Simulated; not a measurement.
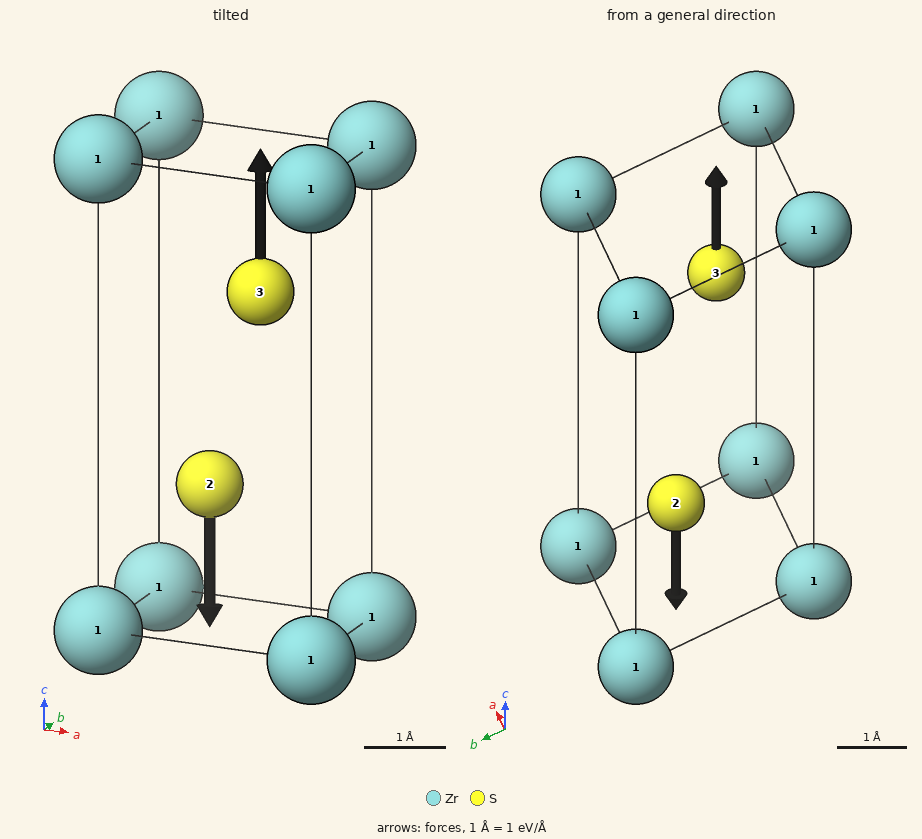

Drawn in the spheres-only manner and seen slightly off an axis and from a general direction. Atoms at the boundary of the simulation cell (the box) are drawn once for each face, edge or corner they touch. The arrows are the computed forces on the atoms.

System: ZrS₂. Electronic-structure method: DFT PBE, scalar-relativistic, plane waves, PAW. Parameters: a basis cut at 420 eV, the zone sampled with 9×9×6 points, Gaussian smearing of 0.02 eV, no spin polarisation.

> Could this be the end point of a relaxation?

No. The atoms still feel forces of up to about 1.4 eV/Å, far above a usual threshold of 0.01 to 0.03 eV/Å.

> Identify the atom with the maximum force.

S2 and S3, about 1.4 eV/Å.

The structure was taken from a structure as deposited in the Crystallography Open Database. The cell was then strained or its atoms displaced on purpose. The program was used for an electronic-structure calculation on it.

The PBE single point behind this (3 atoms in its input) took 3.6 s (wall time) on one thread (processor not recorded). The program was a development build.
